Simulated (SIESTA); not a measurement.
## A series of single points on MoTe₂

System: MoTe₂ (P2₁/m, 12 atoms in the cell).
Method: Kohn-Sham DFT of a periodic cell, LDA, PseudoDojo 0.4 standard, converted to PSML, no spin polarisation (SIESTA 5.4.2).

The 7 runs differ only in the geometry, by an even scaling of the cell at fixed fractional positions. The structure derives from an entry of the Crystallography Open Database.

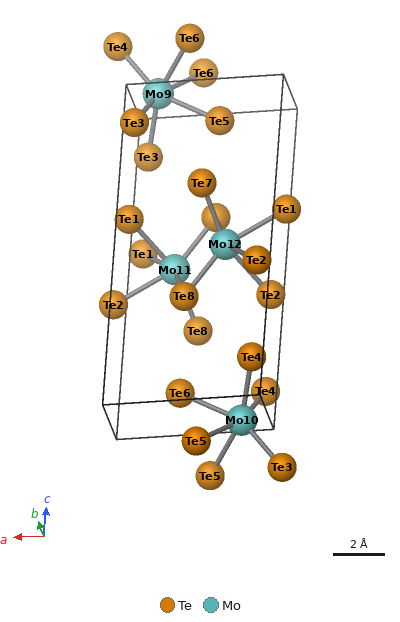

Figure 1. The structure of run 4 (ball-and-stick view of the cell of the calculation, seen at an oblique angle; bonded neighbours outside the cell are drawn too; atoms are numbered from 1 in the order of the input). An atom can appear more than once, as a periodic image.

### Input of run 4
```
SystemName                      Te2Mo
SystemLabel                     Te2Mo
NumberOfSpecies                 2
NumberOfAtoms                   12
%block ChemicalSpeciesLabel
  1  52 Te
  2  42 Mo
%endblock ChemicalSpeciesLabel

LatticeConstant                 1.0 Ang
%block LatticeVectors
     6.3300000000     0.0000000000     0.0000000000
     0.0000000000     3.4690000000     0.0000000000
    -0.9467947088     0.0000000000    13.8276237937
%endblock LatticeVectors
AtomicCoordinatesFormat         Fractional
%block AtomicCoordinatesAndAtomicSpecies
     0.9437000000     0.7500000000     0.6045000000  1  Te
     0.0563000000     0.2500000000     0.3955000000  1  Te
     0.9030000000     0.2500000000     0.8514000000  1  Te
     0.0970000000     0.7500000000     0.1486000000  1  Te
     0.4112000000     0.7500000000     0.8955000000  1  Te
     0.5888000000     0.2500000000     0.1045000000  1  Te
     0.4432000000     0.2500000000     0.6484000000  1  Te
     0.5568000000     0.7500000000     0.3516000000  1  Te
     0.8167000000     0.7500000000     0.9926000000  2  Mo
     0.1833000000     0.2500000000     0.0074000000  2  Mo
     0.6819000000     0.2500000000     0.4934000000  2  Mo
     0.3181000000     0.7500000000     0.5066000000  2  Mo
%endblock AtomicCoordinatesAndAtomicSpecies

%block kgrid.MonkhorstPack
    4   0   0  0.0
    0   8   0  0.0
    0   0   2  0.0
%endblock kgrid.MonkhorstPack
XC.Functional                   LDA
XC.Authors                      PW92
PAO.BasisSize                   DZP
PAO.EnergyShift                 0.003 Ry
Mesh.Cutoff                     800 Ry
OccupationFunction              FD
ElectronicTemperature           0.05 eV
MaxSCFIterations                120
SCF.MustConverge                false
SCF.Mixer.Method                Pulay
SCF.Mixer.Weight                0.25
SCF.Mixer.History               8
SCF.DM.Tolerance                5.0e-05
SCF.H.Tolerance                 1.0e-03 eV
WriteForces                     true
Charge.Mulliken                 end
%block PAO.Basis
  Te 4
  n=5 0 2
    5.613 0.000
  n=5 1 2
    7.253 0.000
  n=4 2 2
    3.260 0.000
  n=5 2 1
    7.253
  Mo 5
  n=4 0 2
    3.234 0.000
  n=5 0 2
    8.826 0.000
  n=4 1 2
    3.729 0.000
  n=5 1 1
    8.826
  n=4 2 2
    6.749 0.000
%endblock PAO.Basis
```

Command:
```bash
siesta < Te2Mo.fdf > Te2Mo.out 2>&1
```

Run 5 differs from it as follows:
```diff
-     6.3300000000     0.0000000000     0.0000000000
-     0.0000000000     3.4690000000     0.0000000000
-    -0.9467947088     0.0000000000    13.8276237937
+     6.3719217515     0.0000000000     0.0000000000
+     0.0000000000     3.4919741795     0.0000000000
+    -0.9530650552     0.0000000000    13.9192001300
```

### Results, with one run withheld

```tsv
run	volume per atom (Å³)	free energy per atom, from the lowest run given (meV)	pressure (GPa)
1	23.785	26.56	6.81
2	24.291	9.58	4.00
3	24.797	1.05	1.47
4	25.303	0.00	−0.76
5	25.809	?	?
6	26.315	17.36	−4.56
7	26.821	34.36	−6.16
```

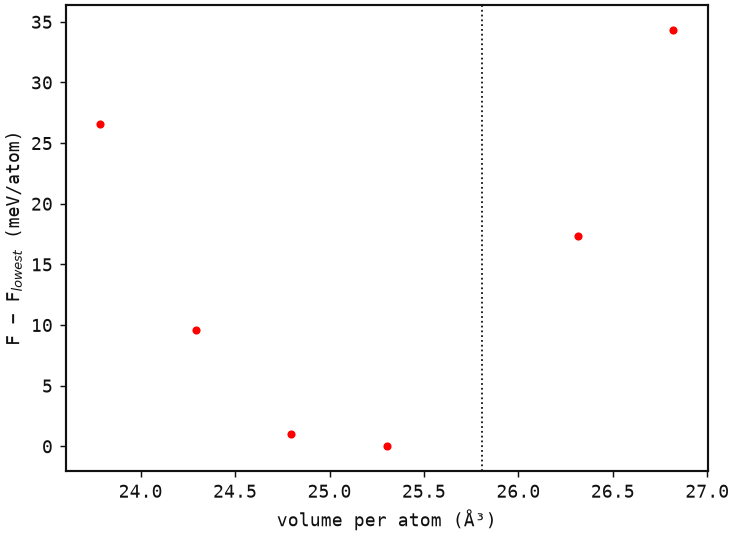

Figure 2. Free energy per atom of the runs given; the dotted line marks run 5.

Estimate the energy of run 5 from the others.

A cubic polynomial in V^(−2/3) (the Birch–Murnaghan form), fitted to the 6 runs given, misses them by at most 0.01 meV per atom. With x = V^(−2/3) − 0.11640 Å⁻², it reads F = −0.38462 − 521.45 x + 1.4217e+06 x² + 4.0239e+06 x³ (meV per atom). At run 5 it gives 5.69 meV per atom, and the run itself gives 5.67. The slope of the fit gives a pressure −dF/dV of −2.78 GPa there, and the run prints −2.79 GPa. The fit has its minimum at 25.122 Å³ per atom, where V d²F/dV² gives 110 GPa. Cell shape and fractional positions are held, so this is the stiffness under even scaling; the relaxed bulk modulus wasn't computed and can be far lower in a crystal of layers, chains or molecules like this one.

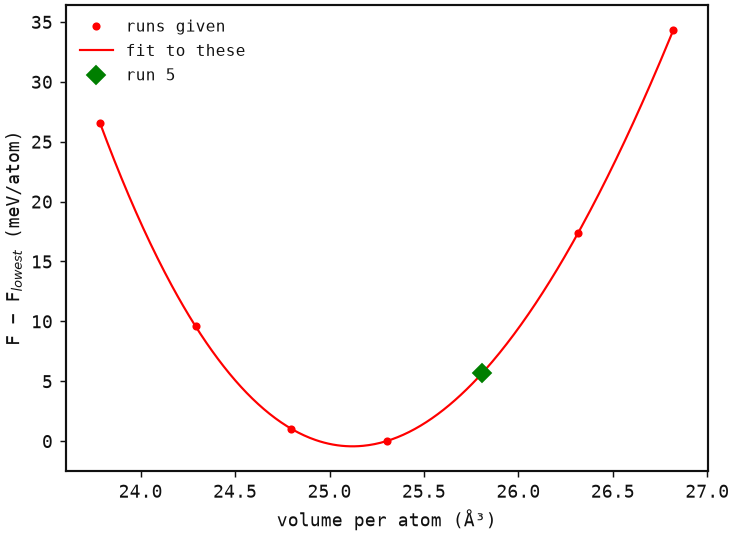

Figure 3. The fit and the withheld run.

### Some lines of the output (run 5)
```
[...]
outcell: Cell volume (Ang**3)        :    309.7104
stepf: Fermi-Dirac step function
siesta: Etot    =    -30416.470693
siesta: FreeEng =    -30416.497123
        iscf     Eharris(eV)        E_KS(eV)     FreeEng(eV)     dDmax    Ef(eV) dHmax(eV)
siesta: E_KS(eV) =           -30434.8102
siesta: E_KS - E_eggbox =    -30434.8102
siesta: Etot    =    -30434.810193
siesta: FreeEng =    -30434.847223
siesta:         Fermi =      -4.613311
siesta: Cell volume =        309.710363 Ang**3
    Orbital volume contribution        =          13.666299 eV
```

Notes: Points of doubt noted for this run: mulliken charges of long orbitals. With a small basis of atomic orbitals these values can differ much from converged plane-wave results.

Run times: 7 timed runs behind this (LDA single point; inputs of 12 atoms) took 5.5 to 6.1 min of wall time each (median 5.9 min), on one thread of Arm Neoverse V1. Launch command of the longest: `siesta Te2Mo.fdf > Te2Mo.out 2>&1`. The hosts were shared with other jobs.
